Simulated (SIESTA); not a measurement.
**CaS: 7 runs along one coordinate**

System: CaS (Fm-3m, 2 atoms in the cell).
Method: Kohn-Sham DFT of a periodic cell, PBEsol, PseudoDojo 0.4 standard, converted to PSML, no spin polarisation (SIESTA 5.4.2).

The 7 runs differ only in the geometry, by an even scaling of the cell at fixed fractional positions. The structure derives from an entry of the Crystallography Open Database.

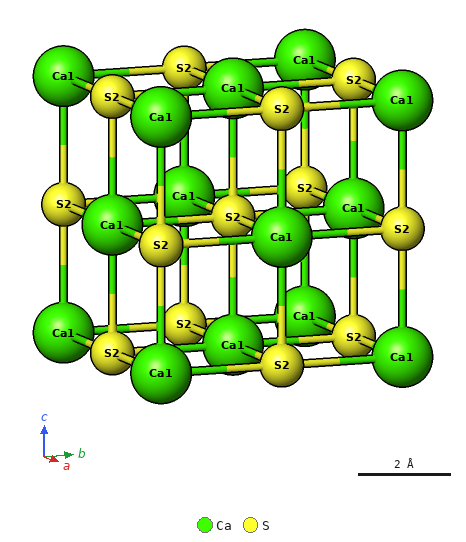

Figure 1. The structure of run 4 (ball-and-stick view of the cell 4 times as large as that of the calculation, set on its symmetry axes, seen slightly off an axis; atoms are numbered from 1 in the order of the input). An atom can appear more than once, as a periodic image.

### Input of run 4
```
SystemName                      Oldhamite
SystemLabel                     CaS
NumberOfSpecies                 2
NumberOfAtoms                   2
%block ChemicalSpeciesLabel
  1  20 Ca
  2  16 S
%endblock ChemicalSpeciesLabel

LatticeConstant                 1.0 Ang
%block LatticeVectors
     0.0000000000     2.8430000000     2.8430000000
     2.8430000000     0.0000000000     2.8430000000
     2.8430000000     2.8430000000     0.0000000000
%endblock LatticeVectors
AtomicCoordinatesFormat         Fractional
%block AtomicCoordinatesAndAtomicSpecies
     0.0000000000     0.0000000000     0.0000000000  1  Ca
     0.5000000000     0.5000000000     0.5000000000  2  S
%endblock AtomicCoordinatesAndAtomicSpecies

%block kgrid.MonkhorstPack
    8   0   0  0.0
    0   8   0  0.0
    0   0   8  0.0
%endblock kgrid.MonkhorstPack
XC.Functional                   GGA
XC.Authors                      PBEsol
PAO.BasisSize                   DZP
PAO.EnergyShift                 0.003 Ry
Mesh.Cutoff                     800 Ry
OccupationFunction              FD
ElectronicTemperature           0.05 eV
MaxSCFIterations                120
SCF.MustConverge                false
SCF.Mixer.Method                Pulay
SCF.Mixer.Weight                0.25
SCF.Mixer.History               8
SCF.DM.Tolerance                5.0e-05
SCF.H.Tolerance                 1.0e-03 eV
WriteForces                     true
Charge.Mulliken                 end
%block PAO.Basis
  Ca 5
  n=3 0 2
    3.547 0.000
  n=4 0 2
    9.500 0.000
  n=3 1 2
    4.089 0.000
  n=4 1 1
    9.500
  n=3 2 1
    7.000
%endblock PAO.Basis
```

Command:
```bash
siesta CaS.fdf > CaS.out 2>&1
```

Run 6 differs from it as follows:
```diff
-     0.0000000000     2.8430000000     2.8430000000
-     2.8430000000     0.0000000000     2.8430000000
-     2.8430000000     2.8430000000     0.0000000000
+     0.0000000000     2.8804121851     2.8804121851
+     2.8804121851     0.0000000000     2.8804121851
+     2.8804121851     2.8804121851     0.0000000000
```

### Results, with one run withheld

```tsv
run	volume per atom (Å³)	free energy per atom, from the lowest run given (meV)	pressure (GPa)	gap on the mesh (eV)
1	21.600	5.02	2.27	2.07
2	22.060	0.55	0.86	2.14
3	22.519	0.00	−0.44	2.20
4	22.979	2.90	−1.57	2.26
5	23.439	8.92	−2.60	2.31
6	23.898	?	?	?
7	24.358	29.02	−4.35	2.41
```

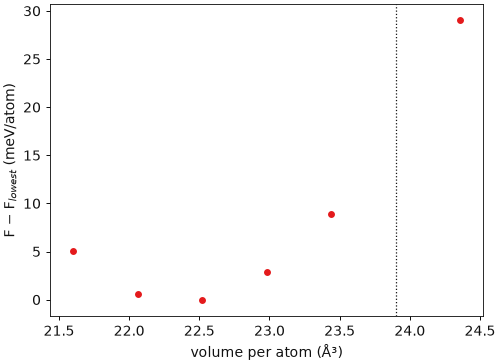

Figure 2. Free energy per atom of the runs given; the dotted line marks run 6.

Fit the runs given and predict run 6.

A cubic polynomial in V^(−2/3) (the Birch–Murnaghan form), fitted to the 6 runs given, misses them by at most 0.01 meV per atom. With x = V^(−2/3) − 0.12438 Å⁻², it reads F = 1.3554 − 1950.6 x + 6.0053e+05 x² + 9.9427e+05 x³ (meV per atom). At run 6 it gives 17.72 meV per atom, and the run itself gives 17.71. The slope of the fit gives a pressure −dF/dV of −3.52 GPa there, and the run prints −3.51 GPa. The fit has its minimum at 22.359 Å³ per atom, where V d²F/dV² gives 61.2 GPa: the bulk modulus at this level, since symmetry fixes the shape and the positions. The gap on the mesh goes, without turning, from 2.07 eV in run 1 to 2.41 eV in run 7; run 6 has 2.36 eV. These are gaps of this functional on this mesh, which can miss the band edges; they aren't the measured gap.

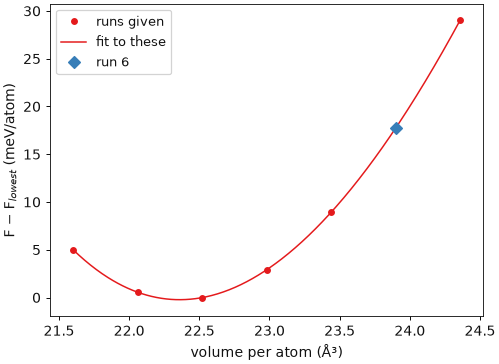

Figure 3. The fit and the withheld run.

### Some lines of the output (run 6)
```
[...]
outcell: Cell volume (Ang**3)        :     47.7963
stepf: Fermi-Dirac step function
siesta: Etot    =     -1355.165409
siesta: FreeEng =     -1355.165409
        iscf     Eharris(eV)        E_KS(eV)     FreeEng(eV)     dDmax    Ef(eV) dHmax(eV)
siesta: E_KS(eV) =            -1355.3846
siesta: E_KS - E_eggbox =     -1355.3846
siesta: Etot    =     -1355.384557
siesta: FreeEng =     -1355.384557
siesta:         Fermi =      -6.314080
siesta: Cell volume =         47.796260 Ang**3
    Orbital volume contribution        =           2.530315 eV
```

Notes: Points of doubt noted for this run: mulliken charges of long orbitals. With a small basis of atomic orbitals these values can differ much from converged plane-wave results.

Cost: 7 timed runs behind this (PBEsol single point; inputs of 2 atoms) took 36 to 45 s of wall time each (median 39 s), on one thread of Arm Neoverse V1. The hosts were shared, so the times are rough.
